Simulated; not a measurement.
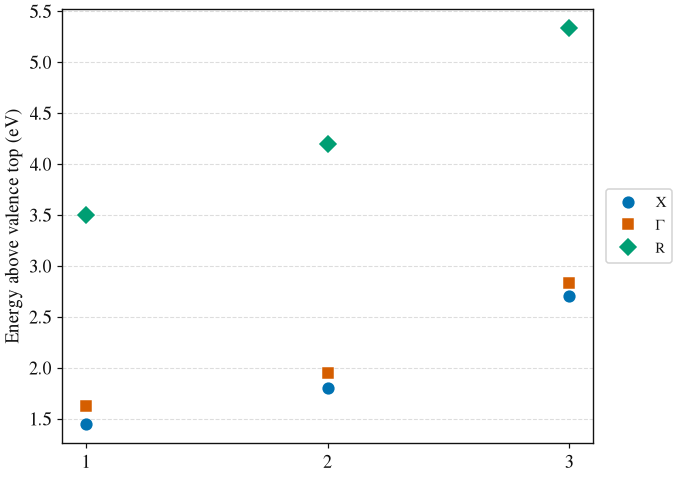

Lowest conduction level at each named k point, counted from the valence-band top at M, by several methods on one cell of cubic perovskite-type NbAgO₃, space group Pm-3m (No. 221), 5 atoms in the cell, relaxed with r2SCAN; cubic a = 3.961 Å. All runs are without spin-orbit coupling and carry no moments. The cell is at 5 GPa in PBE.

### Which column is which method? They are r2SCAN, HSE06 and PBE.

1 is PBE; 2 is r2SCAN; 3 is HSE06.

| method | program | X (eV) | Γ (eV) | R (eV) |
| --- | --- | --- | --- | --- |
| PBE | unnamed code | 1.45 | 1.62 | 3.50 |
| r2SCAN | unnamed code | 1.80 | 1.95 | 4.19 |
| HSE06 | unnamed code | 2.70 | 2.83 | 5.33 |

### Does HSE06 shift these levels rigidly from PBE?

The shifts are +1.25 eV at X, +1.21 eV at Γ and +1.83 eV at R, and at points that aren't plotted +1.49 eV (M): over the named points that both runs hold, a spread of 0.62 eV on a mean of 1.44 eV, so one shift doesn't describe them.

Settings. PBE: built-in PAW set, 6×6×6 k mesh, 420 eV cutoff, Fermi-Dirac smearing of 0.02 eV. r2SCAN: built-in PAW set, 6×6×6 k mesh, 500 eV cutoff, fixed occupations. HSE06: built-in PAW set, 4×4×4 k mesh, 420 eV cutoff, fixed occupations.

The cell comes from a database of computed structures, and whether it is the stable form of this composition wasn't checked. LDA, GGA and most meta-GGA functionals understate gaps. r2SCAN and HSE06: the PAW data sets were made with another functional. HSE06: the k mesh is thin for exact exchange.

Wall time of the runs with 5 atoms in the input: PBE single point, 1.1 s; r2SCAN single point, 3 s; HSE06 single point, 32 s. They ran on 4 threads of Arm Neoverse V1. Launch command: `dft run input.yaml --threads 4 --pin off --max-ram 4608MiB --backend cpu --events-out ev --progress --plain --runs-dir out`. Each time covers all that its run computed. The hosts were shared, and the program was a development build.
